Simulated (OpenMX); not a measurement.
# KBr (Pm-3m) in OpenMX: a series of runs

The runs below take KBr through single point, with PBE, PBE+D3.

Everything below comes from runs of OpenMX 3.8.5. Logs are shortened: lines on timing, memory, paths and dates and some standing lists are left out, and cuts for length are marked.

### 1 The structure

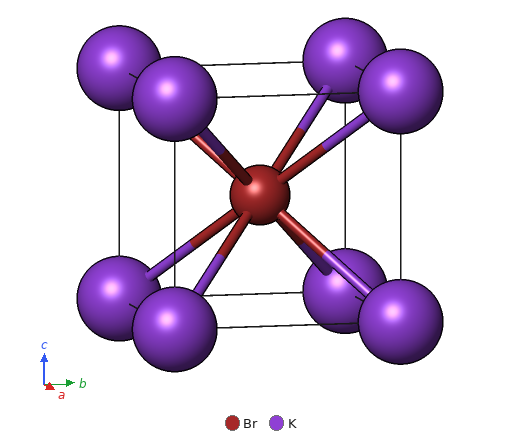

The structure, seen slightly off an axis (bromine red, potassium purple).

Measurements of this composition are mostly on another form, of space group No. 225.

### 2 Single point, PBE

File run.py:

```python
from ase.io import read
from ase.calculators.openmx import OpenMX

atoms = read('KBr.cif')

def calculator():
    omx = OpenMX(
        label='KBr',
        command='openmx',
        nohup=True,
        xc='GGA-PBE',
        kpts=(5, 5, 5),
        system_currentdirectory='./',
        data_path='./DFT_DATA13',
        level_of_fileout=1,
        definition_of_atomic_species=[['Br', 'Br7.0-s3p2d2', 'Br_PBE13'], ['K', 'K10.0-s3p2d1', 'K_PBE13']],
        atoms_speciesandcoordinates_unit='Ang',
        atoms_speciesandcoordinates=[['1', 'Br', '0', '0', '0', 3.5, 3.5], ['2', 'K', '0', '0', '0', 4.5, 4.5]],
        scf_spinpolarization='off',
        scf_electronictemperature=580.226,
        scf_energycutoff=300.0,
        scf_maxiter=100,
        scf_eigenvaluesolver='band',
        scf_mixing_type='rmm-diisk',
        scf_init_mixing_weight=0.05,
        scf_min_mixing_weight=0.001,
        scf_max_mixing_weight=0.3,
        scf_mixing_history=25,
        scf_mixing_startpulay=8,
        scf_criterion=1e-08,
    )
    return omx

atoms.calc = calculator()
print('stress_eV_A3', atoms.get_stress().round(8).tolist())
print('forces_eV_A', atoms.get_forces().round(6).tolist())
print('energy_eV', round(atoms.get_potential_energy(), 6))
```

File KBr.cif:

```cif
data_KBr
_cell_length_a 4.04349900
_cell_length_b 4.04349900
_cell_length_c 4.04349900
_cell_angle_alpha 90.00000000
_cell_angle_beta 90.00000000
_cell_angle_gamma 90.00000000
_space_group_name_H-M_alt 'P1'
_space_group_name_Hall 'P 1'
_space_group_IT_number 1
loop_
_space_group_symop_operation_xyz
'x,y,z'
loop_
_atom_site_label
_atom_site_type_symbol
_atom_site_symmetry_multiplicity
_atom_site_Wyckoff_symbol
_atom_site_fract_x
_atom_site_fract_y
_atom_site_fract_z
_atom_site_occupancy
Br1 Br 1 a 0.5000000000 0.5000000000 0.5000000000 1
K1 K 1 a 0.0000000000 0.0000000000 0.0000000000 1
```

Potentials or basis: OpenMX 2013 PBE set, Br7.0-s3p2d2, K10.0-s3p2d1, grid cutoff 300 Ry.

The run is started by

```bash
> python run.py > run.log
```

What it wrote:

```text
Required cutoff energy (Ryd) for 3D-grids = 300.0000
      Used cutoff energy (Ryd) for 3D-grids = 298.1851, 298.1851, 298.1851
  Num. of grids of a-, b-, and c-axes = 42, 42, 42

  Num.Grid1.    42
  Num.Grid2.    42
  Num.Grid3.    42

  Cell_Volume =    446.137292625634 (Bohr^3)
  GridVol     =      0.006021721367 (Bohr^3)
  Cell vectors (bohr) of the grid cell (gtv)
    gtv_a =  0.181931074883,  0.000000000000,  0.000000000000
    gtv_b =  0.000000000000,  0.181931074883,  0.000000000000
    gtv_c =  0.000000000000,  0.000000000000,  0.181931074883
    |gtv_a| =  0.181931074883
    |gtv_b| =  0.181931074883
    |gtv_c| =  0.181931074883

***********************************************************

***********************************************************
                  SCF history at MD= 1
***********************************************************

   SCF=   1  NormRD=  1.000000000000  Uele= -10.128245496965
   SCF=   2  NormRD=  0.354979412735  Uele= -10.122150953886
   SCF=   3  NormRD=  0.324715002657  Uele= -10.115901483380
   SCF=   4  NormRD=  0.186948729940  Uele= -10.086776978655
   SCF=   5  NormRD=  0.119888001915  Uele= -10.073077862205
   SCF=   6  NormRD=  0.083512012193  Uele= -10.066600560512
   SCF=   7  NormRD=  0.060441996679  Uele= -10.063462082478
   SCF=   8  NormRD=  0.044237668652  Uele= -10.061867056636
   SCF=   9  NormRD=  0.002395650138  Uele= -10.059832436979
   SCF=  10  NormRD=  0.000406129422  Uele= -10.059193698953
   SCF=  11  NormRD=  0.000029191466  Uele= -10.059216104084
   SCF=  12  NormRD=  0.000000850366  Uele= -10.059219181491
   SCF=  13  NormRD=  0.000000070054  Uele= -10.059219364057
   SCF=  14  NormRD=  0.000000008486  Uele= -10.059219314813
   SCF=  15  NormRD=  0.000000000168  Uele= -10.059219308708

***********************************************************
        Total energy (Hartree) at MD = 1
***********************************************************

  Uele.        -10.059219308708

  Ukin.         14.561505177272
  UH0.        -607.284294390263
  UH1.           0.008061623548
  Una.         -22.020044077515
  Unl.           6.688998243267
  Uxc0.         -4.175335249669
  Uxc1.         -4.175335249669
  Ucore.       573.512189116533
  Uhub.          0.000000000000
  Ucs.           0.000000000000
  Uzs.           0.000000000000
  Uzo.           0.000000000000
  Uef.           0.000000000000
  UvdW           0.000000000000
  Utot.        -42.884254806496

  Note:
[... 19 lines left out ...]
  (see also PRB 72, 045121(2005) for the energy contributions)

  Chemical potential (Hartree)      -0.195312500000

***********************************************************
           Eigenvalues (Hartree) of SCF KS-eq.
***********************************************************

   Chemical Potential (Hatree) =  -0.19531250000000
   Number of States            =  16.00000000000000
   Eigenvalues
              Up-spin           Down-spin

   kloop=0
   k1=  -0.40000 k2=  -0.40000 k3=  -0.40000

    1   -1.31284279906333  -1.31284279906333
    2   -0.71592949790173  -0.71592949790173
    3   -0.70875096417738  -0.70875096417738
    4   -0.70875094066732  -0.70875094066732
    5   -0.70758453212374  -0.70758453212374
    6   -0.30742836549175  -0.30742836549175
    7   -0.30742824188091  -0.30742824188091
    8   -0.30635777496804  -0.30635777496804
    9    0.00055358984998   0.00055358984998
   10    0.01456689650346   0.01456689650346
   11    0.01456718873042   0.01456718873042
   12    0.07189637015422   0.07189637015422
   13    0.08405039221331   0.08405039221331
   14    0.08405064900097   0.08405064900097
   [... 19 higher levels ...]

   kloop=1
   k1=  -0.40000 k2=  -0.40000 k3=  -0.20000

    1   -1.31298481600718  -1.31298481600718
    2   -0.72072733464322  -0.72072733464322
    3   -0.70936296411577  -0.70936296411577
    4   -0.70618731275439  -0.70618731275439
    5   -0.70530681259550  -0.70530681259550
    6   -0.30875271658997  -0.30875271658997
    7   -0.30694190120192  -0.30694190120192
    8   -0.28032724831629  -0.28032724831629
    9   -0.03526914101195  -0.03526914101195
   10    0.01959101827988   0.01959101827988
   11    0.03347261127265   0.03347261127265
   12    0.03623295792172   0.03623295792172
   13    0.09099504518372   0.09099504518372
   14    0.09160398265086   0.09160398265086
   [... 19 higher levels ...]

   [... 60 further k-points ...]

   kloop=62
   k1=   0.00000 k2=  -0.00000 k3=   0.00000

    1   -1.31384401867713  -1.31384401867713
    2   -0.72683594258217  -0.72683594258217
    3   -0.70501114814783  -0.70501114814783
    4   -0.70501114690532  -0.70501114690532
    5   -0.70501114612352  -0.70501114612352
    6   -0.26755510298389  -0.26755510298389
    7   -0.26755510006436  -0.26755510006436
    8   -0.26755508861510  -0.26755508861510
    9   -0.11494906490234  -0.11494906490234
   10   -0.04430424480401  -0.04430424480401
   11   -0.04430422766167  -0.04430422766167
   12    0.09944235033077   0.09944235033077
   13    0.09944235161853   0.09944235161853
   14    0.09944235263900   0.09944235263900
   [... 19 higher levels ...]

***********************************************************
                   Mulliken populations
***********************************************************

  Total spin moment (muB)   0.000000000

                    Up spin      Down spin     Sum           Diff
      1   Br      3.651637882  3.651637882   7.303275764   0.000000000
      2    K      4.348362118  4.348362118   8.696724236   0.000000000

 Sum of MulP: up   =     8.00000 down          =     8.00000
              total=    16.00000 ideal(neutral)=    16.00000

  Decomposed Mulliken populations

    1   Br          Up spin      Down spin     Sum           Diff
            multiple
  s           0    0.974242304  0.974242304   1.948484608   0.000000000
   sum over m      0.974242304  0.974242304   1.948484608   0.000000000
  s           1   -0.002488596 -0.002488596  -0.004977192   0.000000000
   sum over m     -0.002488596 -0.002488596  -0.004977192   0.000000000
  s           2    0.000705276  0.000705276   0.001410551   0.000000000
   sum over m      0.000705276  0.000705276   0.001410551   0.000000000
   sum over m+mul  0.972458984  0.972458984   1.944917967   0.000000000
  px          0    0.890123205  0.890123205   1.780246411   0.000000000
  py          0    0.890122980  0.890122980   1.780245960   0.000000000
  pz          0    0.890123048  0.890123048   1.780246096   0.000000000
   sum over m      2.670369234  2.670369234   5.340738467   0.000000000
  px          1    0.000638252  0.000638252   0.001276505   0.000000000
  py          1    0.000638163  0.000638163   0.001276326   0.000000000
  pz          1    0.000638180  0.000638180   0.001276360   0.000000000
   sum over m      0.001914595  0.001914595   0.003829191   0.000000000
   sum over m+mul  2.672283829  2.672283829   5.344567658   0.000000000
  d3z^2-r^2   0    0.002997599  0.002997599   0.005995198   0.000000000
  dx^2-y^2    0    0.002997601  0.002997601   0.005995202   0.000000000
  dxy         0    0.000517987  0.000517987   0.001035973   0.000000000
  dxz         0    0.000517987  0.000517987   0.001035973   0.000000000
  dyz         0    0.000517987  0.000517987   0.001035974   0.000000000
   sum over m      0.007549160  0.007549160   0.015098320   0.000000000
  d3z^2-r^2   1    0.001945843  0.001945843   0.003891686   0.000000000
  dx^2-y^2    1    0.001945847  0.001945847   0.003891693   0.000000000
  dxy         1   -0.001515258 -0.001515258  -0.003030517   0.000000000
  dxz         1   -0.001515256 -0.001515256  -0.003030512   0.000000000
  dyz         1   -0.001515266 -0.001515266  -0.003030531   0.000000000
   sum over m     -0.000654090 -0.000654090  -0.001308181   0.000000000
   sum over m+mul  0.006895070  0.006895070   0.013790139   0.000000000

    2    K          Up spin      Down spin     Sum           Diff
            multiple
  s           0    1.006379911  1.006379911   2.012759823   0.000000000
   sum over m      1.006379911  1.006379911   2.012759823   0.000000000
  s           1    0.112005136  0.112005136   0.224010272   0.000000000
   sum over m      0.112005136  0.112005136   0.224010272   0.000000000
  s           2    0.003117492  0.003117492   0.006234983   0.000000000
   sum over m      0.003117492  0.003117492   0.006234983   0.000000000
   sum over m+mul  1.121502539  1.121502539   2.243005077   0.000000000
  px          0    1.002208660  1.002208660   2.004417320   0.000000000
  py          0    1.002208650  1.002208650   2.004417299   0.000000000
  pz          0    1.002208652  1.002208652   2.004417304   0.000000000
   sum over m      3.006625961  3.006625961   6.013251923   0.000000000
  px          1    0.041978972  0.041978972   0.083957943   0.000000000
  py          1    0.041979269  0.041979269   0.083958538   0.000000000
  pz          1    0.041979221  0.041979221   0.083958441   0.000000000
   sum over m      0.125937461  0.125937461   0.251874922   0.000000000
   sum over m+mul  3.132563423  3.132563423   6.265126845   0.000000000
  d3z^2-r^2   0    0.008843925  0.008843925   0.017687851   0.000000000
  dx^2-y^2    0    0.008843922  0.008843922   0.017687844   0.000000000
  dxy         0    0.025536091  0.025536091   0.051072182   0.000000000
  dxz         0    0.025536069  0.025536069   0.051072138   0.000000000
  dyz         0    0.025536149  0.025536149   0.051072298   0.000000000
   sum over m      0.094296156  0.094296156   0.188592313   0.000000000
   sum over m+mul  0.094296156  0.094296156   0.188592313   0.000000000

***********************************************************
       xyz-coordinates (Ang) and forces (Hartree/Bohr)
***********************************************************

<coordinates.forces
  2
    1    Br     2.02175   2.02175   2.02175  -0.000000000012  0.000000000000 -0.000000000000
    2     K     0.00000   0.00000   0.00000   0.000000000012  0.000000000000  0.000000000000
coordinates.forces>

***********************************************************
       Fractional coordinates of the final structure
***********************************************************

     1     Br     0.50000000000000   0.50000000000000   0.50000000000000
     2      K     0.00000000000000   0.00000000000000   0.00000000000000
```

Run time: 64 s. Hardware: 1 thread of Arm Neoverse V2, shared host; peak memory 1 GiB.

Results:

```yaml
Free_energy: -1166.9400 eV
Pressure: -0.1 GPa
Band_gap_on_the_k_mesh: 3.93 eV, indirect (least direct gap 4.15 eV)
Mulliken_charges: Br -0.30; K +0.30 e
```

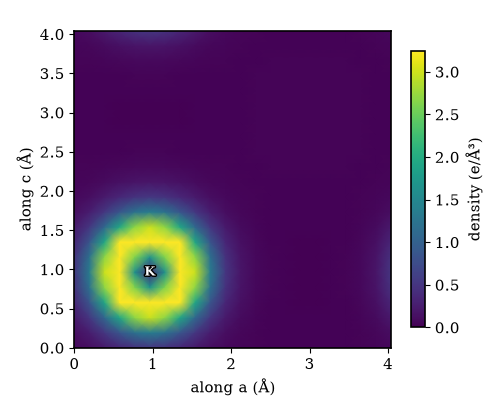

Electron density as the program wrote it (valence pseudo-density) in the ac plane at y = 0.238 (fractional), which holds K.

Caveat: Mulliken charges move with the basis; an odd mesh through Γ misses points on the zone boundary, where band edges often lie; the basis of atomic orbitals isn't converged, which shifts pressures, moduli and gaps.

### 3 Single point, PBE+D3

run.py, as its differences from that of step 2:

```diff
@@ -2,2 +2,4 @@
 from ase.calculators.openmx import OpenMX
+from ase.calculators.mixing import SumCalculator
+from dftd3.ase import DFTD3
 
@@ -31,3 +33,3 @@
     )
-    return omx
+    return SumCalculator([omx, DFTD3(method='pbe', damping='d3zero')])
 
@@ -37 +39,2 @@
 print('energy_eV', round(atoms.get_potential_energy(), 6))
+print('dispersion_eV', round(atoms.calc.mixer.calcs[1].get_potential_energy(atoms), 6))
```

KBr.cif is that of step 2.

Potentials or basis: OpenMX 2013 PBE set, Br7.0-s3p2d2, K10.0-s3p2d1, grid cutoff 300 Ry.

The run is started by

```bash
> python run.py > run.log
```

Wall time 62 s (1 thread of Arm Neoverse V2, shared host); peak memory 1 GiB.

It converged, with:

| Property | Result |
| --- | --- |
| Free energy | -1167.4375 eV |
| Pressure | -0.1 GPa |
| Band gap on the k mesh | 3.93 eV, indirect (least direct gap 4.15 eV) |
| Mulliken charges | Br -0.30; K +0.30 e |
| Dispersion energy per atom | -0.249 eV |

Levels at points of the mesh, in eV from the valence-band top:
| k point | band 4 | band 5 | band 6 | band 7 | band 8 | band 9 | band 10 | band 11 | band 12 | band 13 |
| --- | --- | --- | --- | --- | --- | --- | --- | --- | --- | --- |
| (0.00, 0.00, 0.00) | -12.12 | -12.12 | -0.22 | -0.22 | -0.22 | 3.93 | 5.85 | 5.85 | 9.77 | 9.77 |

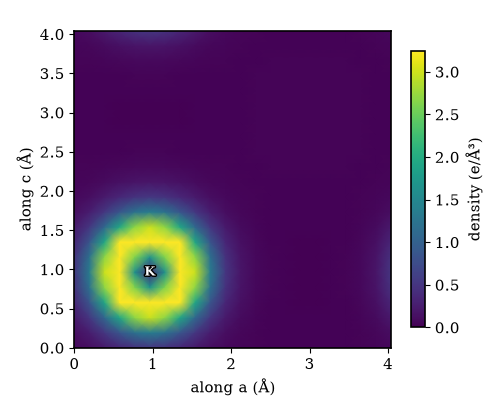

Electron density as the program wrote it (valence pseudo-density) in the ac plane at y = 0.238 (fractional), which holds K.

Caveat: Mulliken charges move with the basis; an odd mesh through Γ misses points on the zone boundary, where band edges often lie; the basis of atomic orbitals isn't converged, which shifts pressures, moduli and gaps.
